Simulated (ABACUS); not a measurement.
MnSe: band-structure run (part 2 of 2)

Continued. System: MnSe (F-43m, 2 atoms in the cell). Method: Kohn-Sham DFT of a periodic cell, PBE, spin-orbit coupling, PseudoDojo NC FR 0.4 PBE standard, spin-polarised (ABACUS 3.10.1); cutoff 1360.57 eV, fermi-dirac of 0.05 eV, collinear spins. The structure derives from an entry of the Crystallography Open Database. It belongs to a series of runs on one base structure; here: bands on the converged density.

Geometry of the input (Å; fractional positions):
```
0.0000  2.9100  2.9100
2.9100  0.0000  2.9100
2.9100  2.9100  0.0000
Se 0.7500  0.7500  0.7500
Mn 0.0000  0.0000  0.0000
```

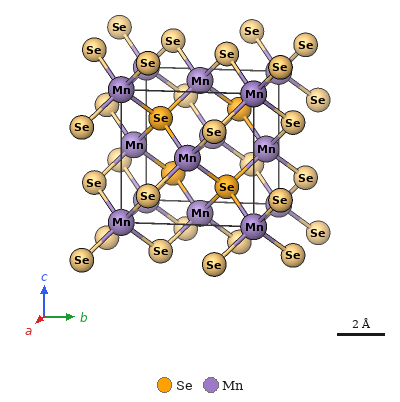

Figure 1. The input geometry (ball-and-stick view of the cell 4 times as large as that of the calculation, set on its symmetry axes, seen slightly off an axis; neighbours outside the cell are drawn fainter).

## The program's output, continued
```
 STATE ENERGY(eV) AND OCCUPATIONS    NSPIN == 4
 1/102 kpoint (Cartesian) = 0.0000 0.0000 0.0000 (1388 pws)
       1       -73.1982     0.00980392
       2       -68.8448     0.00980392
       3       -42.6222     0.00980392
       4       -42.2153     0.00980392
       5       -41.7133     0.00980392
       6       -39.6272     0.00980392
       7       -39.6212     0.00980392
       8       -39.6182     0.00980392
       9       -39.6130     0.00980392
      10       -38.7370     0.00980392
      11       -38.7360     0.00980392
      12       -38.7277     0.00980392
      13       -38.7250     0.00980392
      14       -38.7208     0.00980392
      15       -38.7141     0.00980392
      16       -37.8528     0.00980392
      17       -37.4495     0.00980392
      18       -37.1007     0.00980392
      19       -5.34026     0.00980392
      20       -5.11041     0.00980392
      21        3.85430     0.00980392
      22        3.88411     0.00980392
      23        3.91783     0.00980392
      24        5.25078     0.00980392
      25        5.25187     0.00980392
      26        5.56903     0.00980392
      27        5.66078     0.00980392
      28        5.75675     0.00980392
      29        8.82545     0.00197929
      30        8.91620    0.000387837
      31        9.00114    7.33156e-05
      32        9.49628    3.69591e-09
      33        9.49653    3.67736e-09
      34        9.49910    3.49283e-09
      35        10.5072    6.11755e-18
      36        11.6529    6.84461e-28
      37        11.6859    3.54219e-28
      38        11.7170    1.90110e-28
      39        14.1067    3.32609e-49
      40        14.1389    1.74814e-49
      41        14.1728    8.86947e-50
      42        15.1813    1.54245e-58
      43        15.2098    8.72422e-59
      44        15.2366    5.10664e-59
      45        19.2923        0.00000
      46        19.2924        0.00000
      47        20.2097        0.00000
      48        20.2099        0.00000
      49        20.3926        0.00000
      50        21.3398        0.00000
      51        21.3478        0.00000
      52        21.3558        0.00000
      53        21.7759        0.00000
      54        22.5707        0.00000
      55        22.5783        0.00000
      56        22.5860        0.00000

 2/102 kpoint (Cartesian) = 0.0000 0.017182 0.0000 (1408 pws)
       1       -73.1982     0.00980392
       2       -68.8448     0.00980392
       3       -42.6222     0.00980392
       4       -42.2154     0.00980392
       5       -41.7133     0.00980392
       6       -39.6272     0.00980392
       7       -39.6212     0.00980392
       8       -39.6182     0.00980392
       9       -39.6130     0.00980392
      10       -38.7370     0.00980392
      11       -38.7360     0.00980392
      12       -38.7277     0.00980392
      13       -38.7250     0.00980392
      14       -38.7208     0.00980392
      15       -38.7141     0.00980392
      16       -37.8530     0.00980392
      17       -37.4496     0.00980392
      18       -37.1008     0.00980392
      19       -5.32240     0.00980392
      20       -5.09369     0.00980392
      21        3.83688     0.00980392
      22        3.89264     0.00980392
      23        3.91256     0.00980392
      24        5.24403     0.00980392
      25        5.25487     0.00980392
      26        5.52145     0.00980392
      27        5.65623     0.00980392
      28        5.72146     0.00980392
      29        8.58462     0.00949993
      30        8.83684     0.00164353
      31        8.85100     0.00129162
      32        9.47286    5.90379e-09
      33        9.50565    3.06397e-09
      34        9.86916    2.13229e-12
      35        10.5832    1.33787e-18
      36        11.6071    1.71068e-27
      37        11.6174    1.39273e-27
      38        11.7335    1.36699e-28
      39        14.0233    1.76565e-48
      40        14.2465    2.03276e-50
      41        14.2520    1.82001e-50
      42        15.0946    8.72826e-58
      43        15.3158    1.04801e-59
      44        15.3183    9.96445e-60
      45        18.7960        0.00000
      46        19.3133        0.00000
      47        19.7850        0.00000
      48        20.2215        0.00000
      49        20.5388        0.00000
      50        21.4572        0.00000
      51        21.4573        0.00000
      52        21.7715        0.00000
      53        21.9119        0.00000
      54        22.6951        0.00000
      55        22.6953        0.00000
      56        22.9190        0.00000

 3/102 kpoint (Cartesian) = 0.0000 0.034364 0.0000 (1414 pws)
       1       -73.1982     0.00980392
       2       -68.8448     0.00980392
       3       -42.6222     0.00980392
       4       -42.2154     0.00980392
       5       -41.7134     0.00980392
       6       -39.6271     0.00980392
       7       -39.6213     0.00980392
       8       -39.6181     0.00980392
       9       -39.6130     0.00980392
      10       -38.7371     0.00980392
      11       -38.7360     0.00980392
      12       -38.7277     0.00980392
      13       -38.7247     0.00980392
      14       -38.7209     0.00980392
      15       -38.7140     0.00980392
      16       -37.8534     0.00980392
      17       -37.4498     0.00980392
      18       -37.1011     0.00980392
      19       -5.27001     0.00980392
      20       -5.04466     0.00980392
      21        3.75915     0.00980392
      22        3.91829     0.00980392
      23        3.92747     0.00980392
      24        5.22253     0.00980392
      25        5.26424     0.00980392
      26        5.34940     0.00980392
      27        5.64324     0.00980392
      28        5.67293     0.00980392
      29        8.16582     0.00980385
      30        8.61877     0.00921983
      31        8.62146     0.00918960
      32        9.40387    2.34616e-08
      33        9.53031    1.87110e-09
      34        10.4587    1.61424e-17
      35        10.7516    4.61309e-20
      36        11.4308    5.81724e-26
      37        11.4356    5.28776e-26
      38        11.8598    1.09274e-29
      39        13.7354    5.59010e-46
      40        14.5483    4.85993e-53
      41        14.5520    4.51004e-53
      42        14.8184    2.18887e-55
      43        15.6120    2.80072e-62
      44        15.6123    2.78573e-62
      45        17.8983    3.88116e-82
      46        18.9577        0.00000
      47        19.3766        0.00000
      48        20.2571        0.00000
      49        20.9492        0.00000
      50        21.7829        0.00000
      51        21.7829        0.00000
      52        22.2930        0.00000
      53        22.4842        0.00000
      54        23.0414        0.00000
      55        23.0416        0.00000
      56        23.5324        0.00000

 4/102 kpoint (Cartesian) = 0.0000 0.051546 0.0000 (1417 pws)
       1       -73.1982     0.00980392
       2       -68.8448     0.00980392
       3       -42.6223     0.00980392
       4       -42.2154     0.00980392
       5       -41.7134     0.00980392
       6       -39.6271     0.00980392
       7       -39.6214     0.00980392
       8       -39.6180     0.00980392
       9       -39.6129     0.00980392
      10       -38.7371     0.00980392
      11       -38.7361     0.00980392
      12       -38.7275     0.00980392
      13       -38.7244     0.00980392
      14       -38.7209     0.00980392
      15       -38.7140     0.00980392
      16       -37.8540     0.00980392
      17       -37.4502     0.00980392
      18       -37.1016     0.00980392
      19       -5.18670     0.00980392
      20       -4.96675     0.00980392
      21        3.63020     0.00980392
      22        3.96113     0.00980392
      23        3.96776     0.00980392
      24        5.07232     0.00980392
      25        5.19139     0.00980392
      26        5.28658     0.00980392
      27        5.62365     0.00980392
      28        5.63968     0.00980392
      29        7.77109     0.00980392
      30        8.30685     0.00980271
      31        8.30758     0.00980269
      32        9.29850    1.92990e-07
      33        9.56903    8.62597e-10
      34        10.8779    3.68925e-21
      35        11.0415    1.39904e-22
      36        11.1835    8.17373e-24
      37        11.1973    6.20425e-24
      38        12.1005    8.86013e-32
      39        13.3682    8.63835e-43
      40        14.4935    1.45191e-52
      41        15.0067    5.06511e-57
      42        15.0073    5.00596e-57
      43        16.0535    4.09939e-66
      44        16.0536    4.09031e-66
      45        17.0556    8.09047e-75
      46        18.1492    2.56433e-84
      47        19.4823        0.00000
      48        20.3171        0.00000
      49        21.5595        0.00000
      50        22.3150        0.00000
      51        22.3151        0.00000
      52        22.8511        0.00000
      53        23.1585        0.00000
      54        23.6020        0.00000
      55        23.6023        0.00000
      56        24.1456        0.00000

 5/102 kpoint (Cartesian) = 0.0000 0.068729 0.0000 (1418 pws)
       1       -73.1982     0.00980392
       2       -68.8448     0.00980392
       3       -42.6224     0.00980392
       4       -42.2155     0.00980392
       5       -41.7135     0.00980392
       6       -39.6270     0.00980392
       7       -39.6215     0.00980392
       8       -39.6179     0.00980392
       9       -39.6129     0.00980392
      10       -38.7371     0.00980392
      11       -38.7362     0.00980392
      12       -38.7274     0.00980392
      13       -38.7239     0.00980392
      14       -38.7209     0.00980392
      15       -38.7139     0.00980392
      16       -37.8547     0.00980392
      17       -37.4506     0.00980392
      18       -37.1023     0.00980392
      19       -5.07865     0.00980392
      20       -4.86583     0.00980392
      21        3.47527     0.00980392
      22        4.02073     0.00980392
      23        4.02766     0.00980392
      24        4.76899     0.00980392
      25        5.15565     0.00980392
      26        5.30854     0.00980392
      27        5.60019     0.00980392
      28        5.61083     0.00980392
      29        7.40616     0.00980392
      30        7.94671     0.00980392
      31        7.94691     0.00980392
      32        9.16945    2.54894e-06
      33        9.61822    3.22491e-10
      34        10.8638    4.89594e-21
      35        10.9118    1.87523e-21
      36        10.9145    1.77380e-21
      37        11.5259    8.68387e-27
      38        12.3845    3.02504e-34
      39        13.0485    5.16804e-40
      40        14.2794    1.05172e-50
      41        15.5697    6.52120e-62
      42        15.5701    6.46899e-62
      43        16.4417    1.73958e-69
      44        16.6006    7.24363e-71
      45        16.6035    6.84322e-71
      46        17.5334    5.72971e-79
      47        19.6306        0.00000
      48        20.4018        0.00000
      49        22.2754        0.00000
      50        23.0334        0.00000
      51        23.0336        0.00000
      52        23.4752        0.00000
      53        23.8801        0.00000
      54        24.3488        0.00000
      55        24.3491        0.00000
      56        24.8667        0.00000

 6/102 kpoint (Cartesian) = 0.0000 0.085911 0.0000 (1423 pws)
       1       -73.1981     0.00980392
       2       -68.8448     0.00980392
       3       -42.6225     0.00980392
       4       -42.2156     0.00980392
       5       -41.7136     0.00980392
       6       -39.6269     0.00980392
       7       -39.6217     0.00980392
       8       -39.6178     0.00980392
       9       -39.6128     0.00980392
      10       -38.7372     0.00980392
      11       -38.7363     0.00980392
      12       -38.7273     0.00980392
      13       -38.7234     0.00980392
      14       -38.7210     0.00980392
      15       -38.7138     0.00980392
      16       -37.8555     0.00980392
      17       -37.4512     0.00980392
      18       -37.1030     0.00980392
      19       -4.95462     0.00980392
      20       -4.75019     0.00980392
      21        3.31589     0.00980392
      22        4.09405     0.00980392
      23        4.10502     0.00980392
      24        4.47716     0.00980392
      25        5.12475     0.00980392
      26        5.33351     0.00980392
      27        5.57595     0.00980392
      28        5.58404     0.00980392
      29        7.05714     0.00980392
      30        7.57415     0.00980392
      31        7.57456     0.00980392
      32        9.03290    3.89753e-05
      33        9.67325    1.07278e-10
      34        10.6440    3.96649e-19
      35        10.6477    3.68543e-19
      36        10.7057    1.15473e-19
      37        11.7050    2.41657e-28
      38        12.5936    4.61628e-36
      39        12.8952    1.10941e-38
      40        14.2481    1.96668e-50
      41        16.1567    5.20431e-67
      42        16.2087    1.83749e-67
      43        16.2370    1.04294e-67
      44        17.1856    6.01739e-76
      45        17.2295    2.50052e-76
      46        17.2548    1.50582e-76
      47        19.8197        0.00000
      48        20.5103        0.00000
      49        22.9689        0.00000
      50        23.8847        0.00000
      51        23.8849        0.00000
      52        24.0511        0.00000
      53        24.8519        0.00000
      54        25.2053        0.00000
      55        25.2055        0.00000
      56        25.8876        0.00000

[... levels at 96 further k points ...]

 --------------------------------------------
 !FINAL_ETOT_IS -6262.599871362736 eV
 --------------------------------------------

 Output bands in file: OUT.MnSe/BANDS_1.dat
```

## Standard output
```
ABACUS v3.10.1

               Atomic-orbital Based Ab-initio Computation at UStc

%%%%%%%%%%%%%%%%%%%%%%%%%%%%%%%%%%%%%%%%%%%%%%%%%%%%%%%%%%%%%%%%%%%%%%%%%%%%%%%%%%%%%%%%%%%%%%%%%%%%%%%%%
 Warning: the number of valence electrons in pseudopotential > 6 for Se: [Ar] 3d10 4s2 4p4
 Warning: the number of valence electrons in pseudopotential > 7 for Mn: [Ar] 3d5 4s2
 Pseudopotentials with additional electrons can yield (more) accurate outcomes, but may be less efficient.
 If you're confident that your chosen pseudopotential is appropriate, you can safely ignore this warning.
%%%%%%%%%%%%%%%%%%%%%%%%%%%%%%%%%%%%%%%%%%%%%%%%%%%%%%%%%%%%%%%%%%%%%%%%%%%%%%%%%%%%%%%%%%%%%%%%%%%%%%%%%

 UNIFORM GRID DIM        : 50 * 50 * 50
 UNIFORM GRID DIM(BIG)   : 10 * 10 * 10
 ---------------------------------------------------------
 ---------------------------------------------------------
 SPIN    KPOINTS         PROCESSORS  THREADS     NBASE
 4       102             4           4           88
 ---------------------------------------------------------
 Use Systematically Improvable Atomic bases
 ---------------------------------------------------------
 ELEMENT ORBITALS        NBASE       NATOM       XC
 Se      2s2p2d-7au      18          1
 Mn      3s2p2d1f-7au    26          1
 ---------------------------------------------------------
 Initial plane wave basis and FFT box
 ---------------------------------------------------------
 -------------------------------------------
 NONSELF-CONSISTENT :
 -------------------------------------------
 START CHARGE      : file
 ITER     TMAGX      TMAGY      TMAGZ       AMAG        ETOT/eV          EDIFF/eV         DRHO
 GE1      1.77e-15  -2.83e-16   4.95e+00   4.95e+00  -6.26259987e+03   0.00000000e+00   0.0000e+00
```
